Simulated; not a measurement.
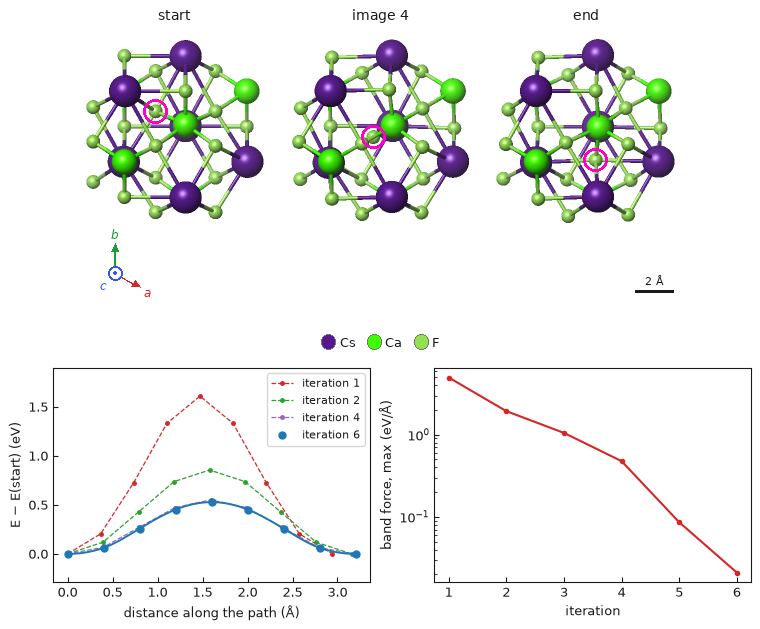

A nudged-elastic-band calculation for a defect cell of composition Cs₄Ca₄F₁₁ (cell charge +1) with an F vacancy (19 atoms in the cell). Images are numbered from 0 (start) to 8 (end). The plot follows the band through its iterations. Style: ball-and-stick. Shown: the atoms within 5.1 Å of the middle of the path, along the c axis. The moving atom is ringed, with any periodic copies. Bonds to atoms that aren't drawn are left out.

Theory: DFT PBE, scalar-relativistic, plane waves, PAW. Settings: plane-wave cutoff 420 eV; k-point mesh 4 × 4 × 4; Gaussian smearing 0.05 eV; 7 movable images; no climbing image; force threshold 0.05 eV/Å; iteration limit 60.

Did the band converge, and can the barrier be trusted?

Answer. The run is converged, with reservations. The band converged in 6 iterations. The largest component of the band force went from 5 to 0.021 eV/Å. No image climbed, so unless symmetry puts the highest image on the saddle point, the true maximum along this path can be higher. The first iteration put the highest image at 1.61 eV. The two ends have the same energy, and the highest point, image 4, lies 0.53 eV above the start.

Limits of the set-up: the periodic images lie only 7.9 Å apart, so the values are limited by the cell's size; the cell is charged, on a uniform background, and energies carry no finite-size correction.

Cost: 24 min on 4 threads of Arm Neoverse V2, on a shared host, peak memory 5.8 GiB.
